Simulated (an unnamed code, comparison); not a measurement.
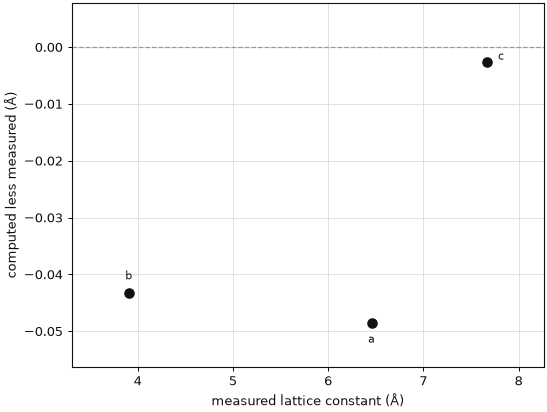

Figure. Comparison of calculated and measured values of the lattice constant for PbF₂ (cotunnite type, orthorhombic), space group Pnma (No. 62). The deviations are plotted against the measured values.

The measurement: synchrotron powder XRD, Rietveld; powder.

The mean deviation, computed less measured, is −0.032 Å and the mean absolute deviation 0.032 Å; every computed value is too low. The values, computed (measured): a 6.408 (6.457); b 3.864 (3.907); c 7.663 (7.666).

Calculation (unnamed code): density functional and related methods for the ideal system with static nuclei, beside a published experiment.

method PBEsol; wave cutoff 420 eV; k mesh 4x6x4.

Notes kept with the whole set of runs made for this paper; some concern runs or levels that aren't shown here:
- Cells, moduli and phonons were computed without spin-orbit coupling.
- Plain PBE (with or without D3, U or spin-orbit coupling) is not among the levels shown.
- r2SCAN is not among the levels shown.

Timing: 6 of the runs behind this (unnamed code; inputs of 12 atoms) took 6.8 s to 11 min of wall time each (median 62 s), on 4 threads of Arm Neoverse V2 or Intel Xeon at 2.5 GHz (Skylake/Cascade Lake). The hosts were shared with other jobs. The unnamed code was a development build.
